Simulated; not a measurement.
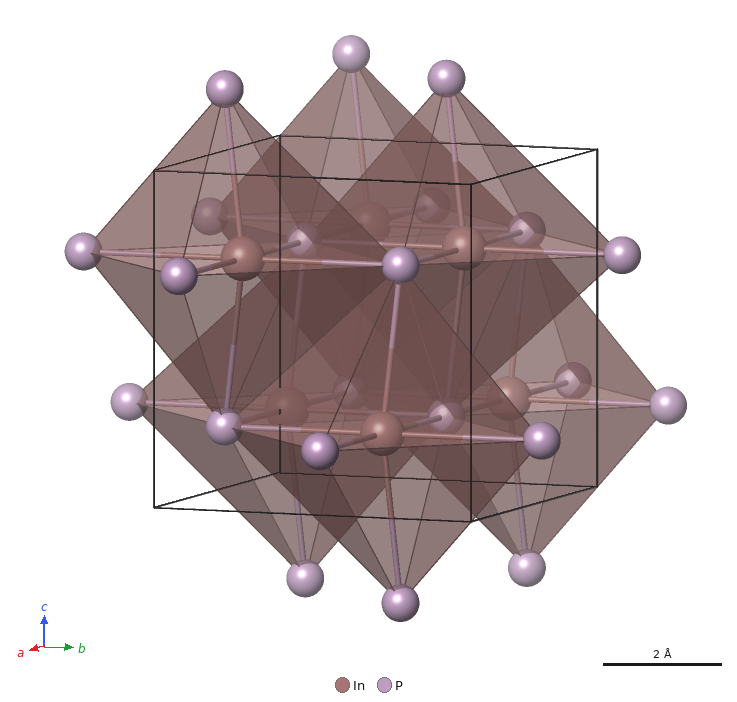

An orthographic polyhedral view of the structure, slightly off an axis. The frame is the conventional unit cell; atoms at its boundary are shown with their periodic copies. Some atoms of the next cells are drawn as well.

Cell: a = 5.774 Å, b = 5.808 Å, c = 5.774 Å, α = 90.00°, β = 90.00°, γ = 90.00°.

The composition is InP.

Question: To which lattice type does it belong?

Answer: Base-centred orthorhombic.

Question: Give the space group.

Answer: Cmcm (No. 63), with In on 4c and P on 4c.

Question: What lies around In?

Answer: Each In has six P in a distorted octahedral arrangement at about 2.9 Å.

Question: Does the bonding give isolated units, chains, sheets or a framework?

Answer: The bonds build a three-dimensional framework.

Question: What polyhedra appear, and what do they share?

Answer: The polyhedra are InP6 octahedra; they share corners and edges.

It goes back to a structure listed in the Materials Project, with elements exchanged, so it need not be a known form of the compound. The cell was then strained or its atoms displaced on purpose. It went into a calculation with the program.

At this level of theory the cell isn't at rest (stretched, at -7 GPa), so its distances can differ from those at equilibrium, the more so the softer the solid.

The PBE single point behind this (4 atoms in its input) took 23 s of wall time on one thread (processor not recorded). The program was a development build.
